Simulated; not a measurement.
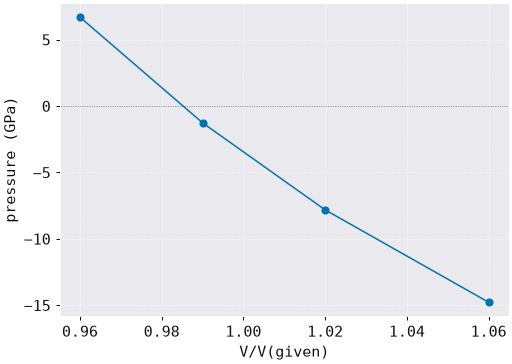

The picture above shows the pressure against V/V(given) for SnPt₃, space group Pm-3m (No. 221).

The given structure:
```
CELL_PARAMETERS angstrom
4.00000 0.00000 0.00000
0.00000 4.00000 0.00000
0.00000 0.00000 4.00000
ATOMIC_POSITIONS crystal
Sn 0.00000 0.00000 0.00000
Pt 0.00000 0.50000 0.50000
Pt 0.50000 0.00000 0.50000
Pt 0.50000 0.50000 0.00000
```

Method: periodic Kohn-Sham DFT of a crystal at fixed atoms, scaled to the stated factor times the given cell; pressure positive in compression. Level: LDA.

method all-electron PAW; relativity scalar; k mesh 8×8×8; occupations Fermi–Dirac; smearing width 0.05 eV; nucleus Gaussian.

V(given) is 16.00 Å³/atom.

From this curve and the settings, what does the calculation give for the largest field gradient Vzz at the same points?

The largest field gradient Vzz rises from −17.325 1e21 V/m² at V/V(given) 0.96 to −14.484 1e21 V/m² at 1.06.

```csv
V/V(given),largest field gradient Vzz (1e21 V/m²)
0.96,-17.325
0.99,-16.420
1.02,-15.561
1.06,-14.484
```

Note: field gradient without spin-orbit coupling on heavy atoms; no gap: field gradients move with the k mesh; no spin-orbit coupling on heavy atoms.

Time and hardware: 4 timed runs behind this (inputs of 4 atoms) took 14 to 17 s of wall time each, on one thread of Arm Neoverse V2. Launch command: `dft run input.yaml --threads 1 --pin off --max-ram 4096MiB --backend cpu --events-out ev --progress --plain --runs-dir out`. The hosts were shared with other jobs. The program was a development build.
